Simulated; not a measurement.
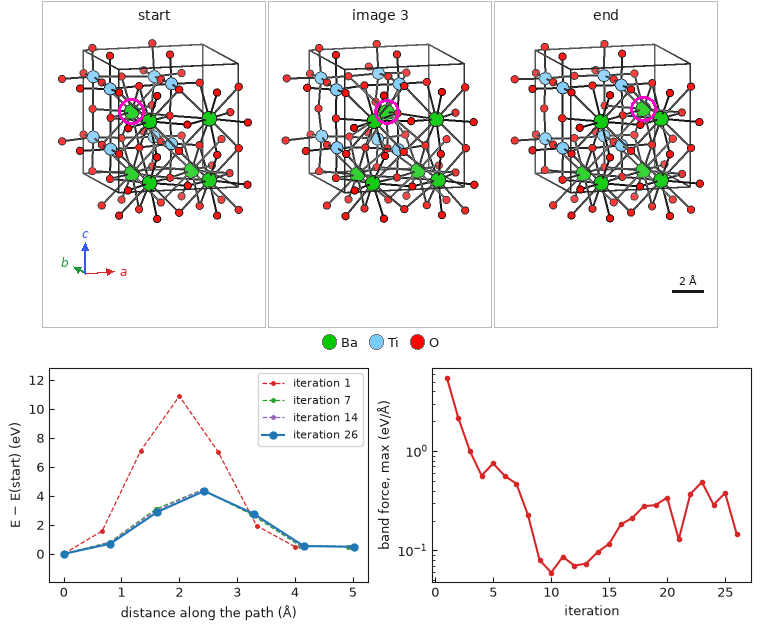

NEB run on BaTiO₃ with a Ba vacancy (39 atoms in the cell). Images are numbered from 0 (start) to 6 (end). The plot follows the band through its iterations. Style: ball-and-stick. Shown: the simulation cell (origin moved), slightly off an axis. The moving atom is ringed, with any periodic copies. Bonds to atoms that aren't drawn are left out.

Level of theory: DFT PBE-D3(BJ), scalar-relativistic, plane waves, PAW. Set-up: plane-wave cutoff 420 eV; k-point mesh 2 × 2 × 2; Gaussian smearing 0.05 eV; 5 movable images; climbing image; force threshold 0.05 eV/Å; iteration limit 26; starting path by straight interpolation.

Q: Judge this run.

A: The result isn't final. The band hadn't converged when the run stopped after 26 iterations. The largest component of the band force went from 5.5 to 0.15 eV/Å. The barrier read from it is provisional, though the highest image hardly moved in the last two iterations. Where the two sites are alike by symmetry the ends should have one energy; a difference shows that they relaxed into different distortions of this small cell. The first iteration put the highest image at 10.89 eV. The highest point, image 3, lies 4.34 eV above the start and 3.85 eV above the end; the end is at +0.50 eV relative to the start.

Limits of the set-up: the periodic images lie only 8.1 Å apart, so the values are limited by the cell's size.

The run took 71 min on 4 threads of Arm Neoverse V2, on a shared host, peak memory 4.9 GiB.

PAW datasets: the set soft_1.
